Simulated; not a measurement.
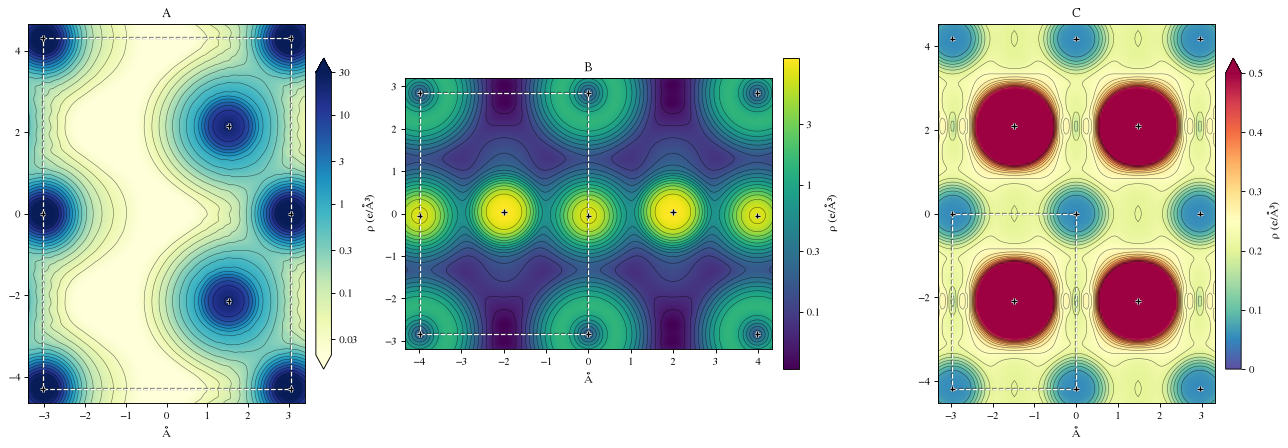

The valence pseudo-density of 3 systems, each on a plane through atoms (crosses mark nuclei in the plane).

The calculation used an electronic-structure code, DFT r2SCAN, scalar-relativistic, plane waves, PAW.

System 1: AlCu, the (11̄0) plane of the conventional cell. Space group Pm-3m; a structure from a database of computed crystals, not necessarily the ambient phase; computed without spin polarisation.

```
Al Cu
1.0
     2.95684    0.00000    0.00000
     0.00000    2.95684    0.00000
     0.00000    0.00000    2.95684
Al Cu
1 1
Cartesian
  0.0000 0.0000 0.0000
  1.4784 1.4784 1.4784
```

System 2: BaTiO3, the (010) plane of the conventional cell. Space group Amm2; computed without spin polarisation.

System 3: CuI, the (011) plane of the conventional cell. Space group F-43m; changed on purpose from its base cell (volume × 1.03); computed without spin polarisation.

```
Cu I
1.0
     6.08311    0.00000    0.00000
     0.00000    0.00000   -6.08311
     0.00000    6.08311    0.00000
Cu I
4 4
Direct
  0.25000 0.75000 0.25000
  0.75000 0.75000 0.75000
  0.75000 0.25000 0.25000
  0.25000 0.25000 0.75000
  0.50000 0.50000 0.00000
  0.00000 0.50000 0.50000
  0.00000 0.00000 0.00000
  0.50000 0.00000 0.50000
```

### Which map belongs to which system?

Panel A is system 3, CuI: the plane holds Cu and I. Cu–I (2.63 Å): ρ at the midpoint is about 0.41 e/Å³, with its minimum of 0.35 e/Å³ about 1.1 Å from Cu. Panel B is system 2, BaTiO3: the plane holds Ba, Ti and O. Ba–O (2.80 Å): the density is about 0.2 e/Å³ at the midpoint. Panel C is system 1, AlCu: the plane holds Al and Cu. Al–Cu (2.56 Å): ρ at the midpoint is about 0.27 e/Å³.

Timing: 3 timed runs behind this (r2SCAN single point; inputs of 2 to 5 atoms) took 10 to 83 s of wall time each, on 1 to 2 threads of various AMD EPYC, Arm Neoverse and Intel Xeon processors. Launch command of the longest: `dft run input.yaml --threads 1 --pin off --max-ram 2560MiB --backend cpu --events-out ev --progress --plain --runs-dir out`. The hosts were shared, and the program was a development build.
